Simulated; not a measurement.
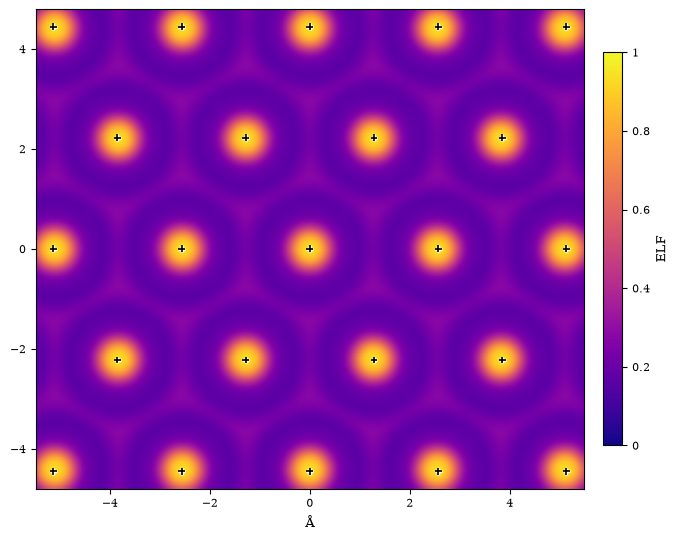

The electron localisation function on a plane through atoms (crosses mark nuclei in the plane).

Computed with an electronic-structure code, DFT PBE, scalar-relativistic, plane waves, PAW.

Candidates:
A. AlN, a = 7.39 Å, b = 7.39 Å, c = 7.39 Å, α = 78.93°, β = 78.93°, γ = 78.93°. Space group P6₃mc; a cell that goes back to a database of computed crystals (as listed there, or changed since), not necessarily the ambient phase.
B. Al17FeN18 (cell charge −1, with a compensating background) (cell with a defect), a = 7.39 Å, b = 7.39 Å, c = 7.39 Å, α = 78.93°, β = 78.93°, γ = 78.93°. Spin-polarised.
C. Cu, a = 6.29 Å, b = 6.29 Å, c = 6.29 Å, α = 109.47°, β = 109.47°, γ = 109.47°. Space group Fm-3m; a cell that goes back to a database of computed crystals (as listed there, or changed since), not necessarily the ambient phase; computed without spin polarisation.

> Which candidate gave the map?

Candidate C: Cu on the (111) plane of the calculation cell, which holds Cu. Cu–Cu (2.57 Å): the ELF is about 0.20 at the midpoint: no localised pair shows between them.

Wall time of the runs: PBE single point (2 runs, 16 to 36 atoms), 5.7 to 8.5 s each; PBE relaxation (36 atoms), 3.6 min. They ran on 4 threads of Intel Xeon at 2.7 GHz. Each time covers all that its run computed. The hosts were shared, and the program was a development build.
